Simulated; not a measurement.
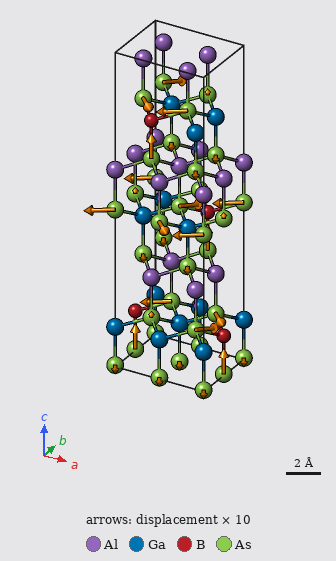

This is a relaxation of solid Al₄Ga₃BAs₈ (set up in R3m). The starting structure is drawn; orange arrows show the displacements (the part carried along by the change of the cell is left out), 10 times their true length.

Style: ball-and-stick. Shown: the conventional cell (3 times the calculation's cell) (origin shifted), slightly off an axis. Lengths and directions refer to the drawn axes.

Case: 1 of 4 Ga sites taken by B, cell and atoms relaxed.

Computed with DFT PBEsol, scalar-relativistic, plane waves, PAW.

Input file:
```yaml
crystal:
  lattice:
    - [0.0, -4.5316716505, -6.4574003995]
    - [-3.9245427709, 2.2658358253, -6.4574003995]
    - [3.9245427709, 2.2658358253, -6.4574003995]
  atoms:
    - { symbol: Al, position: [0.4998487559, 0.4998487559, -0.0001512441] }
    - { symbol: Al, position: [0.4998487559, -0.0001512441, 0.4998487559] }
    - { symbol: Al, position: [-0.0001512441, 0.4998487559, 0.4998487559] }
    - { symbol: Al, position: [-0.0001512441, -0.0001512441, -0.0001512441] }
    - { symbol: Ga, position: [0.9994292562, 0.9994292562, 0.4994292562] }
    - { symbol: B, position: [0.9994292562, 0.4994292562, 0.9994292562] }
    - { symbol: Ga, position: [0.4994292562, 0.9994292562, 0.9994292562] }
    - { symbol: Ga, position: [0.4994292562, 0.4994292562, 0.4994292562] }
    - { symbol: As, position: [0.3727956464, 0.3727956464, 0.8727956464] }
    - { symbol: As, position: [0.3727956464, 0.8727956464, 0.3727956464] }
    - { symbol: As, position: [0.8727956464, 0.3727956464, 0.3727956464] }
    - { symbol: As, position: [0.8727956464, 0.8727956464, 0.8727956464] }
    - { symbol: As, position: [0.8779253415, 0.8779253415, 0.3779253415] }
    - { symbol: As, position: [0.8779253415, 0.3779253415, 0.8779253415] }
    - { symbol: As, position: [0.3779253415, 0.8779253415, 0.8779253415] }
    - { symbol: As, position: [0.3779253415, 0.3779253415, 0.3779253415] }
basis:
  ecutwfc: 420
kpoints:
  mp_grid: { grid: [6, 6, 6] }
hamiltonian:
  xc: pbesol
scf:
  occupations: { method: gaussian, width: 0.01 }
output:
  forces: true
  stress: true
  eigenvalues: true
relax:
  adjacent_minimum: "off"
  f_tol: 0.015
  max_steps: 60
  cell: { stress_tol: 0.15 }
```

Run as
```bash
dft run input.yaml --threads 2 --pin off --max-ram 5120MiB --backend cpu --events-out ev --progress --plain --runs-dir out
```

What happened in the run?

Over 3 accepted moves (4 points after the start) the energy falls by 53.2 meV per atom. The largest force component goes from 2 to 0.013 eV/Å. The pressure goes from 0.92 to 0.00 GPa. At 1 point the geometry stayed and the basis and grid were re-selected for the new cell (energy shift of less than 0.05 meV per atom at most each time). The largest moves relative to the cell, 0.20 Å, are those of As9, As11 and As12. As11 goes roughly along [−2 −1 0]. By element the largest moves are As 0.20 Å, Ga 0.01 Å, Al 0.01 Å, B 0.01 Å. The drawn cell changes at constant volume: a = b 7.849 → 7.862 Å (+0.2 %), c 19.372 → 19.303 Å (−0.4 %). Among the contacts that change: B6–As11 2.395 → 2.198 Å, B6–As14 2.354 → 2.189 Å, Ga5–As11 2.395 → 2.487 Å, Ga5–As13 2.354 → 2.413 Å. Among the angles between lasting bonds that change: As9–Ga8–As11 110.0° → 118.7°, As12–Al4–As14 110.9° → 119.1°, Ga5–As11–Ga8 110.0° → 104.1°. The space group stays R3m (No. 160). Cost: 13 min on 2 threads of AMD EPYC (Zen 3) (shared host), peak memory 1.3 GiB.
